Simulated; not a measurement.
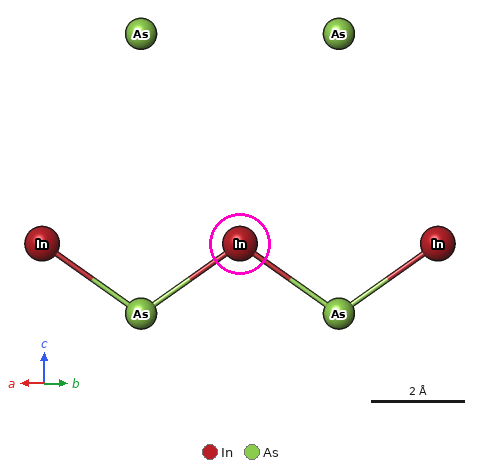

Perfect InAs. Style: ball-and-stick. Shown: the atoms within 5.4 Å of one point, in a slice 4.2 Å thick across the line of sight, along [110].

These are results of DFT, PBE, plane-wave PAW, default files, scalar-relativistic, not measurements. Settings: plane-wave cutoff 420 eV; k-point mesh 2 × 2 × 2; occupations fermi dirac; smearing width 0.01 eV; no spin polarisation. The axes drawn are those of the host's conventional cell.

An indium atom is replaced by antimony at the ringed place, in charge state 0. The supercell has 54 sites, and the atoms are relaxed at the host's cell.

Q: How do the neighbours respond?

A: In the host the In atom has 4 As at 2.61 Å; the Sb atom ends with 4 As at 2.71 Å. Of the host's atoms, an arsenic atom moves furthest from its site, by 0.10 Å. Relaxing the atoms from the host's sites lowers the energy by 0.15 eV.

The relaxed defect, seen from the same direction:

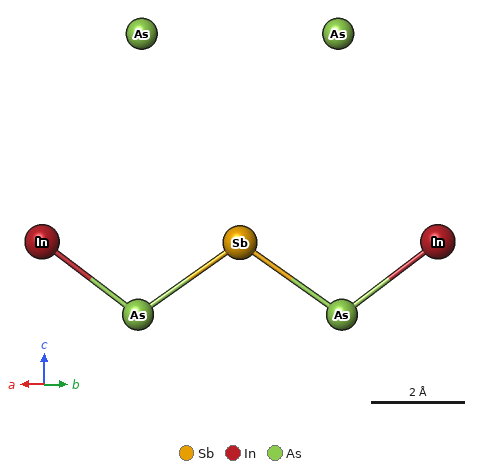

A run of the calculation behind this (54 atoms in its input) took 7 min of wall time on 4 threads of Arm Neoverse V1, with a peak memory of 4.7 GiB. The machine was shared, so the time is rough. The program was a development build.
